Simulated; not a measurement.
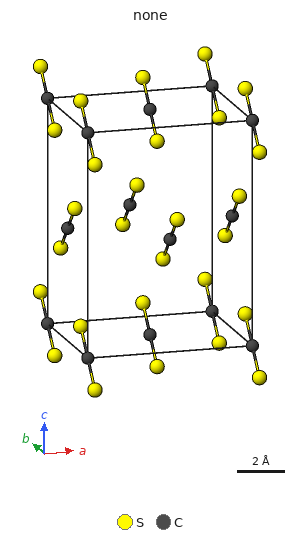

A crystal of CS$_{2}$ (set up in Cmce), relaxed (cell and atoms) with several dispersion corrections. The picture shows the result with none. The picture is a ball-and-stick view of the conventional cell (2 times the calculation's cell), seen slightly off an axis. Lengths and directions refer to the drawn axes.

Computed with an electronic-structure code: PBE, built-in PAW. Set-up: plane-wave cutoff 420 eV; k-point mesh 6 × 6 × 3; occupations fermi-dirac; smearing width 0.05 eV; no spin polarisation; cell and atoms relaxed; force threshold 0.01 eV/Å.

```
dispersion correction  volume (Å³/atom)  a (Å)  b (Å)  c (Å)
                 none            36.873  7.340  6.050  9.964
           D3(BJ)-ATM                 ?      ?      ?      ?
                   D4            25.569  6.153  5.368  9.289
               D3(BJ)            25.674  6.185  5.388  9.245
```

**Estimate the missing row from the others, and compare with the calculation.**

With D3(BJ)-ATM the volume falls between D3(BJ) (25.674) and none (36.873). The calculation gives 26.017 Å³/atom (a = 6.204 Å, b = 5.402 Å, c = 9.316 Å). In order of volume: D4 < D3(BJ) < D3(BJ)-ATM < none; the spread is 44.2 %.

Whether another phase lies lower wasn't checked.

Limits of the set-up: without a dispersion correction the spacing of layers or molecules that only dispersion holds together is unreliable.

Timing: 4 timed runs behind this (inputs of 6 atoms) needed 25 to 61 s of wall time each, on 2 threads of Arm Neoverse V2. Of these: PBE cell relaxation, 25 s; PBE+D3(BJ) cell relaxation, 48 s; PBE+D4 cell relaxation, 52 s. Launch command: `dft run input.yaml --threads 2 --pin off --max-ram 5632MiB --backend cpu --events-out ev --progress --plain --runs-dir out`. Each time covers all that its run computed. The hosts were shared, and the program was a development build.
